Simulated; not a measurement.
System: WS$_{2}$.

Input file:

```
crystal:
  lattice:
    - [3.1829541699, 0.0, 0.0]
    - [-1.591477085, 2.7565191702, 0.0]
    - [0.0, 0.0, 28.53221786]
  atoms:
    - { symbol: W, position: [0.6666666667, 0.3333333333, 0.43436168] }
    - { symbol: W, position: [0.6666666667, 0.3333333333, 0.88553378] }
    - { symbol: W, position: [0.0, 0.0, 0.65928643] }
    - { symbol: S, position: [0.6666666667, 0.3333333333, 0.60462521] }
    - { symbol: S, position: [0.0, 0.0, 0.37971025] }
    - { symbol: S, position: [0.0, 0.0, 0.83084828] }
    - { symbol: S, position: [0.6666666667, 0.3333333333, 0.71395221] }
    - { symbol: S, position: [0.0, 0.0, 0.48903042] }
    - { symbol: S, position: [0.0, 0.0, 0.94018573] }
hamiltonian:
  xc: r2scan
  pseudopotentials: { kind: paw }
kpoints:
  mp_grid: { grid: [10, 10, 1] }
  band_path:
    path:
      - [[0.0, 0.0, 0.0], [0.5, 0.0, 0.0], [0.3333333333, 0.3333333333, 0.0], [0.0, 0.0, 0.0], [0.0, 0.0, 0.5], [0.5, 0.0, 0.5], [0.3333333333, 0.3333333333, 0.5], [0.0, 0.0, 0.5]]
      - [[0.5, 0.0, 0.5], [0.5, 0.0, 0.0]]
      - [[0.3333333333, 0.3333333333, 0.0], [0.3333333333, 0.3333333333, 0.5]]
    npoints: 10
scf:
  occupations: { method: fermi_dirac, width: 0.05 }
  n_extra_bands: 22
output:
  forces: true
  stress: true
  eigenvalues: true
  fatbands: false
  write_density: true
  write_potential: true
  elf: true
  volumetric_format: npy
```

Command:

```sh
dft run input.yaml --threads 4 --pin off --max-ram 11264MiB --backend cpu --events-out ev --progress --plain --runs-dir out
```

Below, planes, directions and counts refer to the conventional cell (a = 3.18 Å, b = 3.18 Å, c = 28.53 Å, α = 90.00°, β = 90.00°, γ = 120.00°).

Space group P3m1; a structure from a database of computed crystals, not necessarily the ambient phase.

Level of theory: Kohn-Sham DFT of a periodic cell, r2SCAN, built-in PAW.

**What will maps of the valence pseudo-density and electron localisation function show?**

W–S (2.41 Å): the density is about 0.63 e/Å³ at the midpoint; the ELF peaks at about 0.85 in the valence shell of S, 0.8 Å from its nucleus, and is about 0.50 at the midpoint.

**Does the calculation give a band gap?**

It is gapped, with a Kohn–Sham gap of 1.6 eV on the k-point mesh (the band edges may lie off the mesh, which would make the gap smaller).

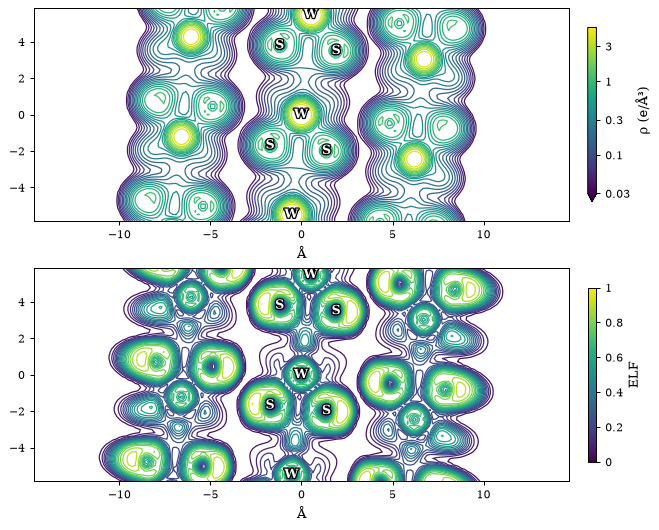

Computed valence pseudo-density and electron localisation function on the (111) plane of the conventional cell, in this order. Atoms just off the plane (W, 0.4 Å away and S, 0.3 Å away) can leave unmarked features too.

The density is the valence pseudo-density of a PAW calculation; it isn't the true density close to the nuclei.

Run time: the r2SCAN band structure behind this (9 atoms in its input) took 77 s on 4 threads of Intel Xeon at 2.5 GHz (Skylake/Cascade Lake), with a peak memory of 1.7 GiB. The host was shared with other jobs. The program was a development build.
